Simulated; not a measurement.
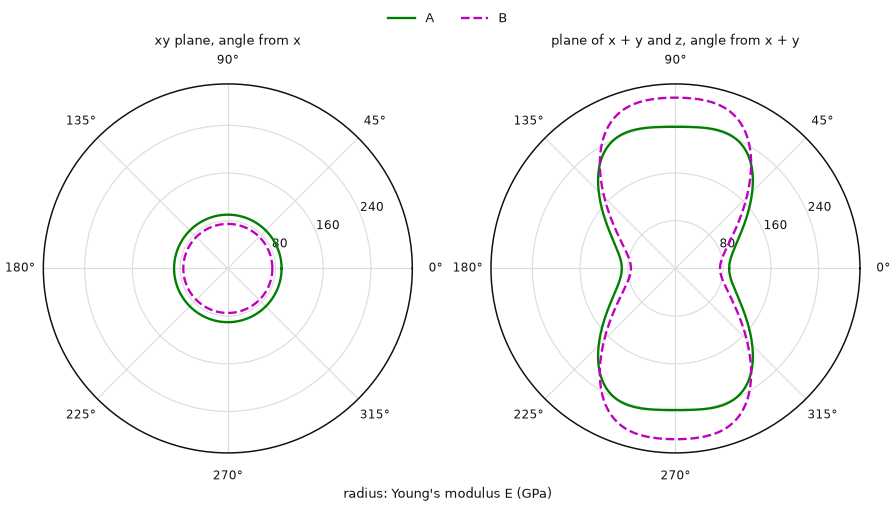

The figure compares two calculations of the directional Young's modulus. The first is for MgO, space group P6_3/mmc (No. 194).

Cell as given: a = 3.476 Å, b = 3.476 Å, c = 4.190 Å, α = 90.00°, β = 90.00°, γ = 120.00°; 4 atoms.

Computed with an electronic-structure code: elastic stress-strain coefficients at zero temperature from small strains of the given cell, Voigt order xx yy zz yz xz xy, Cartesian axes of the cell vectors; plane waves with PAW datasets, Γ-centred k mesh. Level: PBE, no spin polarisation.

- wave cutoff: 420 eV
- k mesh: 6×6×6
- occupations: fixed
- ions: relaxed
- strain amplitude: 0.002

In the second, the cell is compressed by 3.8 % in volume, to 10.54 Å³/atom, with its shape relaxed. The second calculation uses k mesh 12×12×6.

> Which of A and B is the second calculation, and what did the change do?

B. The bulk modulus rises from 144.1 to 167.2 GPa (+16 %), the shear modulus falls from 62.0 to 60.1 GPa (−3.1 %), the least Young's modulus over all directions falls from 90.0 to 74.7 GPa (−17 %) and the largest rises from 242.7 to 286.5 GPa (+18 %). The shift of the bulk modulus amounts to a pressure derivative K′ = −d ln K/d ln V of 3.85.

Of two timed runs behind this (PBE elastic-constant; inputs of 4 atoms), the shorter took 27 s of wall time and the longer 86 s, on one thread of Intel Xeon Platinum 8488C (Sapphire Rapids). Launch command: `dft run input.yaml --threads 1 --pin off --max-ram 3072MiB --backend cpu --events-out ev --progress --plain --runs-dir out`. The hosts were shared, and the program was a development build.
